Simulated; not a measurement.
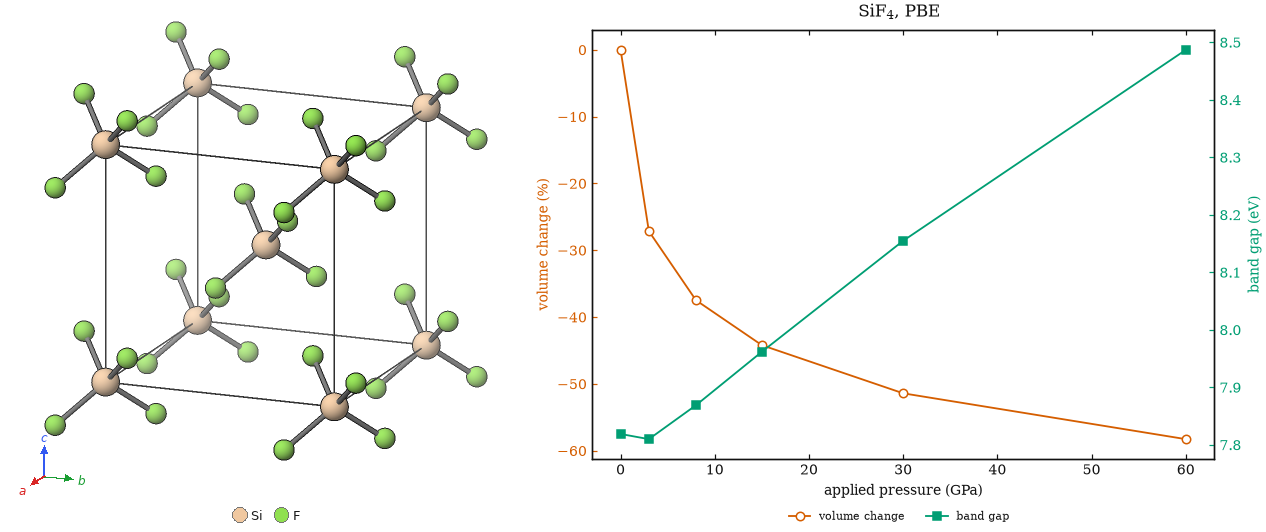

The picture above shows the volume change and band gap against applied pressure for SiF₄, space group I-43m (No. 217). The conventional cell is drawn beside the plot.

The given structure:
```cif
data_structure
_symmetry_space_group_name_H-M 'P 1'
_symmetry_Int_Tables_number 1
_cell_length_a 5.0129
_cell_length_b 5.0129
_cell_length_c 5.0129
_cell_angle_alpha 109.471
_cell_angle_beta 109.471
_cell_angle_gamma 109.471
_cell_volume 96.97
loop_
_atom_site_label
_atom_site_type_symbol
_atom_site_fract_x
_atom_site_fract_y
_atom_site_fract_z
_atom_site_occupancy
Si1 Si 0.00000 0.00000 0.00000 1
F1 F 0.00000 0.68540 0.00000 1
F2 F 0.31460 0.31460 0.31460 1
F3 F 0.00000 0.00000 0.68540 1
F4 F 0.68540 0.00000 0.00000 1
```

Method: volume, enthalpy and cell of a crystal along a series of hydrostatic pressures at zero temperature, keeping its symmetry; changes are against the given cell; the k mesh follows the cell and the gap; plane waves with PAW datasets, Γ-centred k mesh. Level: PBE, no spin polarisation.

```json
{"setting": "wave cutoff", "value": "420 eV"}
{"setting": "occupations", "value": "Gaussian"}
{"setting": "k mesh at zero pressure", "value": "6×6×6"}
{"setting": "smearing width at zero pressure", "value": "0.02 eV"}
```

**How does the volume change vary with applied pressure?**

It falls from 0.00 % at applied pressure 0 GPa to −58.26 % at 60 GPa.

**What happens to the gap?**

It stays open and runs from 7.819 eV at applied pressure 0 GPa to 8.487 eV at 60 GPa, with its least value, 7.810 eV, at 3 GPa.

Keep in mind: weakly bound, no dispersion correction.

Timing: 6 timed runs behind this (inputs of 5 atoms) took 7.2 to 38 s of wall time each (median 24 s), on one thread of Arm Neoverse V1. For example: PBE cell relaxation, 7.2 s. Launch command: `dft run input.yaml --threads 1 --pin off --max-ram 2560MiB --backend cpu --events-out ev --progress --plain --runs-dir out`. The hosts were shared, so the times are rough. The program was a development build.
